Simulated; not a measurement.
## Single-point calculation of LaRh₂B₂C (part 1 of 2)

The run: single-point calculation of LaRh₂B₂C (30 atoms in the cell). Method and program: DFT, PBEsol, plane waves, PAW, no spin polarisation.

The structure derives from a Materials Project entry. Some settings of this run were made unusual or wrong on purpose. Figures and captions count atoms from 1; the log counts them from 0 in places.

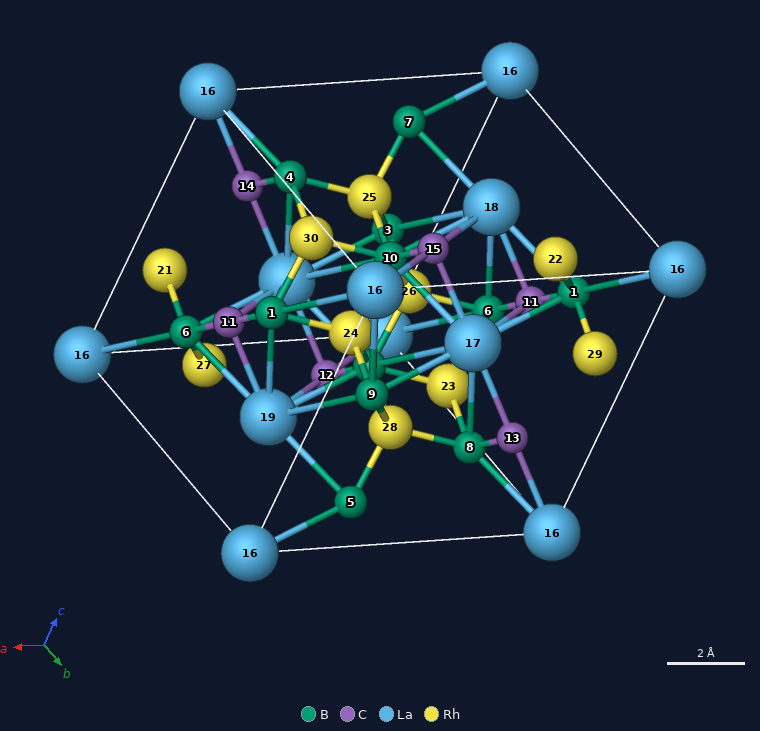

Figure 1. The structure as given in the input (ball-and-stick view of the cell of the calculation, seen at an oblique angle; atoms are numbered from 1 in the order of the input). An atom can appear more than once, as a periodic image.

### Input file
```yaml
crystal:
  lattice:
    - [-5.7759750665, 1.9253250222, 5.1329831173]
    - [1.9253250222, 5.7759750665, -5.1329831173]
    - [-1.9253250222, -5.7759750665, -5.1329831173]
  atoms:
    - { symbol: B, position: [1.0, 0.6463756192, 0.6463756192] }
    - { symbol: B, position: [0.4, 0.4463756192, 0.2463756192] }
    - { symbol: B, position: [0.2, 0.0463756192, 0.4463756192] }
    - { symbol: B, position: [0.8, 0.2463756192, 0.8463756192] }
    - { symbol: B, position: [0.6, 0.8463756192, 0.0463756192] }
    - { symbol: B, position: [1.0, 0.3536243808, 0.3536243808] }
    - { symbol: B, position: [0.4, 0.1536243808, 0.9536243808] }
    - { symbol: B, position: [0.2, 0.7536243808, 0.1536243808] }
    - { symbol: B, position: [0.8, 0.9536243808, 0.5536243808] }
    - { symbol: B, position: [0.6, 0.5536243808, 0.7536243808] }
    - { symbol: C, position: [1.0, 0.5, 0.5] }
    - { symbol: C, position: [0.4, 0.3, 0.1] }
    - { symbol: C, position: [0.2, 0.9, 0.3] }
    - { symbol: C, position: [0.8, 0.1, 0.7] }
    - { symbol: C, position: [0.6, 0.7, 0.9] }
    - { symbol: La, position: [0.0, 0.0, 0.0] }
    - { symbol: La, position: [0.4, 0.8, 0.6] }
    - { symbol: La, position: [0.2, 0.4, 0.8] }
    - { symbol: La, position: [0.8, 0.6, 0.2] }
    - { symbol: La, position: [0.6, 0.2, 0.4] }
    - { symbol: Rh, position: [0.9, 0.05, 0.35] }
    - { symbol: Rh, position: [0.3, 0.85, 0.95] }
    - { symbol: Rh, position: [0.1, 0.45, 0.15] }
    - { symbol: Rh, position: [0.7, 0.65, 0.55] }
    - { symbol: Rh, position: [0.5, 0.25, 0.75] }
    - { symbol: Rh, position: [0.3, 0.35, 0.45] }
    - { symbol: Rh, position: [0.7, 0.15, 0.05] }
    - { symbol: Rh, position: [0.5, 0.75, 0.25] }
    - { symbol: Rh, position: [0.1, 0.95, 0.65] }
    - { symbol: Rh, position: [0.9, 0.55, 0.85] }
basis:
  ecutwfc: 420
  xc_grid: 2
kpoints:
  mp_grid: { grid: [4, 3, 5], shift: [0.5, 0.5, 0.5] }
hamiltonian:
  xc: pbesol
scf:
  occupations: { method: gaussian, width: 0.05 }
  max_iter: 80
output:
  forces: true
  eigenvalues: true
  stress: true
```

Hardware: 8 threads of Arm Neoverse V2, 24 GiB of memory available, shared host.

Launched with:
```bash
dft run input.yaml --threads 8 --pin off --max-ram 14336MiB --backend cpu --events-out ev --progress --plain --runs-dir out
```

### Output
```
Warning: crystal.symmetry: narrowed to the stabiliser of the k-point mesh — unitary ops 40 → 10; excluded 30 operations that carry a point of the 4×3×5 mesh (shift [0.5, 0.5, 0.5]) off the mesh (the run samples exactly the mesh kpoints.mp_grid names, as under crystal.symmetry.detect: false, and its converged state has the mesh's symmetry, not the crystal's; ε∞, the Born charges and the force constants of a linear response (`dielectric:` by the response, `phonons.method: dfpt`) are averaged over those of the crystal's operations that the state keeps within a tolerance, where `mesh_tensors`, `unaveraged_element` or `gamma_mean_max_change_ev_ang2` stands beside them; a row that `dielectric.field_direction` solves alone is averaged likewise, with nothing beside; a Γ-centred mesh of equal divisions is mapped onto itself by every operation and keeps the whole group, as does a half-shifted one under kpoints.further_shifts: images)
Engine: dft, aarch64-unknown-linux-gnu
Pseudopotentials: kind: paw
Pseudopotential: B, paw, valence charge 3, recommended cutoff 420 eV (normal), B.paw
Pseudopotential: C, paw, valence charge 4, recommended cutoff 420 eV (normal), C.paw
Pseudopotential: La, paw, valence charge 11, recommended cutoff 420 eV (normal), La.paw
Pseudopotential: Rh, paw, valence charge 17, recommended cutoff 420 eV (normal), Rh.paw
Functional definition: PBEsol
  exchange = pbesol_x
  correlation = pbesol_c
Crystal: 30 atoms, lattice volume = 380.547 Å³
Basis set: ecut = 420 eV, 7485 PW (Γ), exchange–correlation on 108×108×108 points (8 copies of the dense FFT grid, shifted against one another)
Bands: 168, of which v1, the nominal top of the filled ones, is band 138 counted from 1 (137 counted from 0)
Symmetry: 10 space group operations
k-points: 30 of 60
Non-local potential: B, projectors of the file, l = 0: 2, l = 1: 2, l = 2: 1
Non-local potential: C, projectors of the file, l = 0: 2, l = 1: 2, l = 2: 1
Non-local potential: La, projectors of the file, l = 0: 3, l = 1: 2, l = 2: 2, l = 3: 3
Non-local potential: Rh, projectors of the file, l = 0: 3, l = 1: 2, l = 2: 2, l = 3: 1
PAW form: soft (Blöchl's): semilocal exchange-correlation on the pseudo side does not see the compensation charge
PAW frozen core: B, regenerated for the run's functional, and the local potential with it (the file was generated under x = pbe(κ = 0.804, μ = 0.2195149727645171), c = pbe(β = 0.06672455060314922))
PAW frozen core: C, regenerated for the run's functional, and the local potential with it (the file was generated under x = pbe(κ = 0.804, μ = 0.2195149727645171), c = pbe(β = 0.06672455060314922))
PAW frozen core: La, regenerated for the run's functional, and the local potential with it (the file was generated under x = pbe(κ = 0.804, μ = 0.2195149727645171), c = pbe(β = 0.06672455060314922))
PAW frozen core: Rh, regenerated for the run's functional, and the local potential with it (the file was generated under x = pbe(κ = 0.804, μ = 0.2195149727645171), c = pbe(β = 0.06672455060314922))
PAW one-centre angular grid: B, 110 points (default); XC on 64 Gauss nodes
PAW one-centre angular grid: C, 110 points (default); XC on 64 Gauss nodes
PAW one-centre angular grid: La, 590 points (default); XC on 64 Gauss nodes
PAW one-centre angular grid: Rh, 590 points (default); XC on 64 Gauss nodes
Initial density: superposition of atomic densities (neutral atoms: chi_scale 0, normalization atom), corrected by the library's trained network
Initial wavefunctions: pseudopotential atomic-orbital guess
Functional: x = pbesol(κ = 0.804, μ = 0.12345679012345678), c = pbesol(β = 0.046)
SCF iter   1: F=—  HF=-96972.135812 eV  |F-HF|=—  |Δ(HF+E_count)|=         —  Δρ=7.18e-3  dr2=1.91e-1  ethr=1.77e-3  ⟨swp⟩=6.1  Hψ=18723  notcnv=0  defer=110
preconditioner: auto → Kerker (q_TF=auto, 2.585 Å⁻¹)  [metal: Δε(μ)=0.004 eV  Ē_g=8.006 eV  σ=0.050 eV  W_gap=0.04  n_scr=104 (ndim 8)  ℏωp=25.9 eV  f_vac=0.000  D(μ)=11.26/eV (n_scr^D=78)]
SCF iter   2: F=—  HF=-96972.096187 eV  |F-HF|=—  |Δ(HF+E_count)|=   3.96e-2  Δρ=3.41e-3  dr2=4.65e-2  ethr=6.93e-5  ⟨swp⟩=2.0  Hψ=10019  notcnv=0  defer=564
SCF iter   3: F=—  HF=-96972.085709 eV  |F-HF|=—  |Δ(HF+E_count)|=   1.05e-2  Δρ=6.37e-4  dr2=2.24e-3  ethr=1.69e-5  ⟨swp⟩=2.0  Hψ=6724  notcnv=0  defer=564
SCF iter   4: F=—  HF=-96972.085277 eV  |F-HF|=—  |Δ(HF+E_count)|=   4.31e-4  Δρ=1.61e-4  dr2=1.78e-4  ethr=8.13e-7  ⟨swp⟩=2.0  Hψ=6825  notcnv=0  defer=564
SCF iter   5: F=—  HF=-96972.085186 eV  |F-HF|=—  |Δ(HF+E_count)|=   9.18e-5  Δρ=5.06e-5  dr2=2.65e-5  ethr=6.48e-8  ⟨swp⟩=2.0  Hψ=8462  notcnv=0  defer=564
SCF iter   6: F=—  HF=-96972.084859 eV  |F-HF|=—  |Δ(HF+E_count)|=   3.26e-4  Δρ=1.48e-5  dr2=1.31e-6  ethr=9.65e-9  ⟨swp⟩=2.0  Hψ=5935  notcnv=0  defer=571
SCF iter   7: F=-96972.084859 eV  HF=-96972.084859 eV  |F-HF|=3.72e-8  |Δ(HF+E_count)|=   2.97e-7  Δρ=4.16e-6  dr2=6.71e-8  ethr=3.64e-11  ⟨swp⟩=12.0  Hψ=27910  notcnv=0
SCF 1 converged in 7 iterations: F = -96972.084859 eV  dr2 = 6.71e-8
  greatest PAW one-centre occupation: 1.000 electrons in one spin orbital (limit 2), on the Rh atom at site 29 (counted from 0), in its partial waves of l = 0
SCF converged after 7 iterations
Free energy (F): -96972.084859 eV
Harris-Foulkes:  -96972.084859 eV  (|F-HF|=3.72e-8)
Internal energy: -96972.072225 eV  (E = F + TS)
E sigma→0 (E₀):  -96972.078542 eV
Entropy (-TS):   -0.012634 eV (-0.421 meV/atom)
Fermi energy:    15.703493 eV
--- Per-component energies (eV) ---
  E_band       = -1355.905601
  E_kinetic    = 7653.277794
  E_local      = -25273.553100  (includes V_loc(G=0)·N_el)
  E_nonlocal   = 4311.557605
  E_hartree    = 9640.136823
  E_xc         = -3470.258266
  E_vxc        = -4212.215682  (∫ρ·V_xc dr)
  E_paw        = -63121.182970  (= ΣΔE_a)
  E_vpaw       = -3115.282884  (= ΣTr[D̂ρ^β])
  E_aug_tail   = 0.007911  (compensation charges beyond the density's cutoff)
  E_ewald      = -26715.920178
  E_core_change = 3.862156  (= ΣΔE_core)
  E_smearing   = -0.012634  (= −TS)
  E_closure    = -0.000000  (closes the sum)
  Σ components = -96972.084859   (vs F -96972.084859, Δ=0.00e0)
--- Forces (eV/Å), atoms counted from 1 ---
  atom   1  B     -0.00958244    -0.00375906    -0.00893239
  atom   2  B     -0.00958244    -0.00375906    -0.00893239
  atom   3  B     -0.00958244    -0.00375906    -0.00893239
  atom   4  B     -0.00958244    -0.00375906    -0.00893239
  atom   5  B     -0.00958244    -0.00375906    -0.00893239
  atom   6  B      0.00958244     0.00375906     0.00893239
  atom   7  B      0.00958244     0.00375906     0.00893239
  atom   8  B      0.00958244     0.00375906     0.00893239
  atom   9  B      0.00958244     0.00375906     0.00893239
  atom  10  B      0.00958244     0.00375906     0.00893239
  atom  11  C     -0.00000000     0.00000000    -0.00000000
  atom  12  C      0.00000000     0.00000000     0.00000000
  atom  13  C      0.00000000    -0.00000000     0.00000000
  atom  14  C     -0.00000000    -0.00000000     0.00000000
  atom  15  C      0.00000000     0.00000000     0.00000000
  atom  16  La     0.00000000     0.00000000    -0.00000000
  atom  17  La     0.00000000     0.00000000     0.00000000
  atom  18  La    -0.00000000     0.00000000     0.00000000
  atom  19  La    -0.00000000    -0.00000000     0.00000000
  atom  20  La    -0.00000000     0.00000000    -0.00000000
  atom  21  Rh    -0.01306926     0.00100535     0.00614383
  atom  22  Rh    -0.01306926     0.00100535     0.00614383
  atom  23  Rh    -0.01306926     0.00100535     0.00614383
  atom  24  Rh    -0.01306926     0.00100535     0.00614383
  atom  25  Rh    -0.01306926     0.00100535     0.00614383
  atom  26  Rh     0.01306926    -0.00100535    -0.00614383
  atom  27  Rh     0.01306926    -0.00100535    -0.00614383
  atom  28  Rh     0.01306926    -0.00100535    -0.00614383
  atom  29  Rh     0.01306926    -0.00100535    -0.00614383
  atom  30  Rh     0.01306926    -0.00100535    -0.00614383
  max |Σ_I F_I| component: 5.20e-18 eV/Å
--- Stress (GPa, compression-positive) ---
       -0.143601       0.011177      -0.054017
        0.011178       0.019332       0.007854
       -0.054018       0.007853       0.094075
  P = ⅓ Tr σ = -0.0101 GPa (-0.101 kbar)
--- Band table (eV; the first three rows and the last of 30) ---
```

Cost: of two timed runs behind this (inputs of 30 atoms), the shorter took 9.1 s of wall time and the longer 22 s, on 8 threads of Arm Neoverse V2. Of these: PBEsol single point, 9.1 s. The machines were shared with other jobs. The program was a development build.
